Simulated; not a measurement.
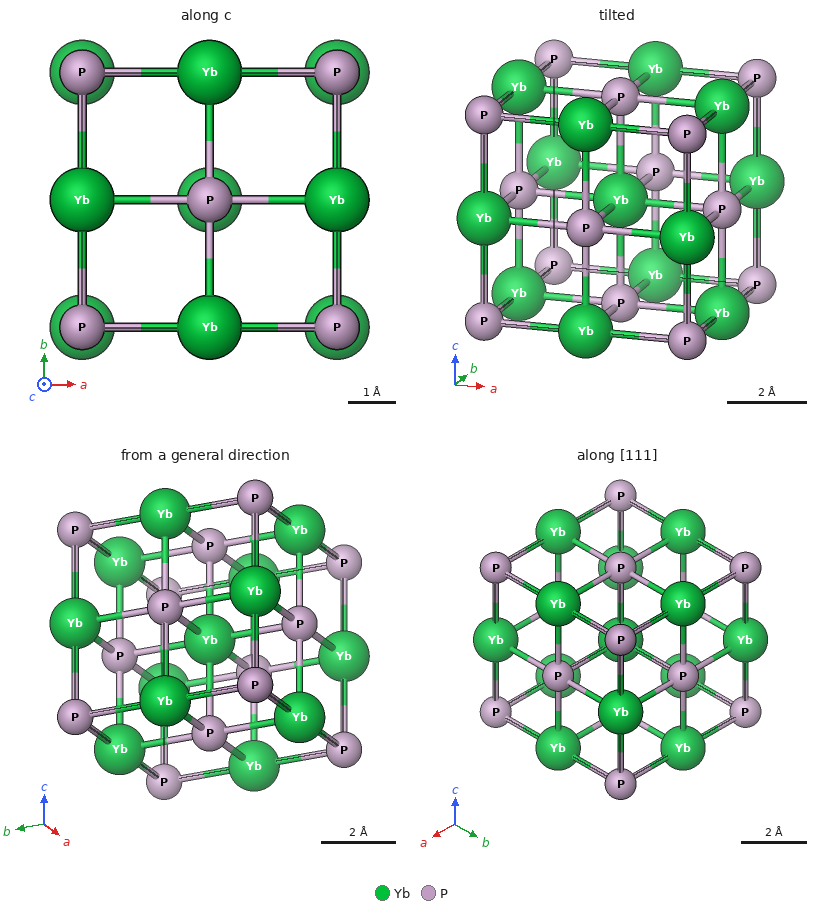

View along the c axis, slightly off an axis, from a general direction and along [111], drawn as a ball-and-stick model. The lines enclose the conventional unit cell; boundary atoms appear with their images.

### Find the formula by counting the atoms in the cell.

YbP. The cell holds 4 Yb, 4 P, counting shared atoms by their share.

### Which of the Bravais lattices applies?

Face-centred cubic.

### Name the space group.

Fm-3m (No. 225), with Yb on 4b and P on 4a.

### What structure family is shown?

Rock salt (NaCl type).

### What is the coordination of Yb?

Each Yb has six P in an octahedral arrangement at about 2.7 Å.

### What kind of network do the bonds form?

The bonds build a three-dimensional framework.

The model is a structure as deposited in the Crystallography Open Database, scaled to 97.0 % of the listed volume; its atoms and cell weren't optimised. A calculation with the program used it as input.

At this level of theory the cell isn't at rest (compressed, at 7 GPa), so its distances can differ from those at equilibrium, the more so the softer the solid.

Time and hardware: the run behind this (4 atoms in its input) took 7.9 min of wall time on one thread (processor not recorded). The program was a development build.
